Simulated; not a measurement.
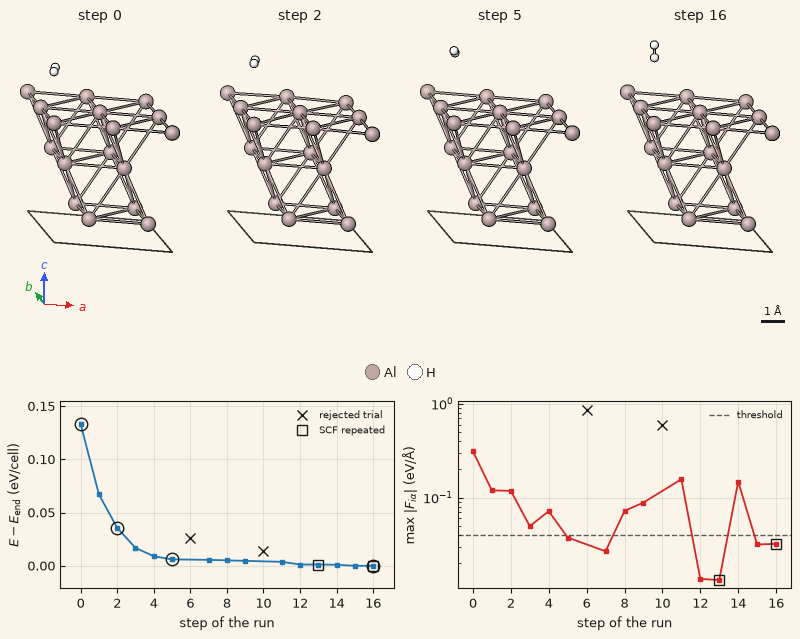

Frames of a constrained relaxation of a slab of composition Al₆H (cut from the Fm-3m phase), marked on the history of the run. The picture is a ball-and-stick view of the cell of the calculation, outlined in the plane, without the vacuum, seen slightly off an axis.

Case: 1 H2 a cell, flat, over a top Al site. The slab is the (1 1 1) face of Al with H2 on it. 4 atoms are held fixed.

These are results of an electronic-structure code, DFT PBE+D3(BJ), scalar-relativistic, plane waves, PAW, not measurements. (plane-wave cutoff 420 eV; k-point mesh 4 × 4 × 1; occupations gaussian; smearing width 0.1 eV; no spin polarisation; dipole correction; atoms relaxed in a fixed cell; force threshold 0.04 eV/Å; at most 100 steps)

> What happens along the run?

The energy falls by 0.133 eV per cell of the calculation in 12 accepted moves (16 points after the start). The largest force component goes from 0.31 to 0.032 eV/Å. The line search rejected the trial steps at points 6, 10 of the run, counted from 0. 2 steps only repeated the SCF at the same geometry. The forces were under the threshold at step 5 (counted from 0), but the run went on from there. The atom that moves furthest is an H atom (1.21 Å at 11° to the normal (+c side)). By element the largest moves are H 1.21 Å, Al 0.02 Å. The cell doesn't change. Near-neighbour distances that change, for instance: Al–Al 2.816 → 2.805 Å. From step 0 to 2: an H atom moves most (0.39 Å), energy −97.5 meV per cell of the calculation. From step 2 to 5: an H atom moves most (0.60 Å), energy −29.6 meV per cell of the calculation. From step 5 to 16: an H atom moves most (0.32 Å), energy −6.0 meV per cell of the calculation.

Limits of the set-up: the periodic images lie only 5.6 Å apart, so the values are limited by the cell's size.

The PBE+D3(BJ) relaxation behind this (14 atoms in its input) took 3 min (wall time) on 2 threads of Arm Neoverse V1, with a peak memory of 0.77 GiB. The command was `dft run input.yaml --threads 2 --pin off --max-ram 5120MiB --backend cpu --events-out ev --progress --plain --runs-dir out`. The host was shared, so the time is rough. The program was a development build.
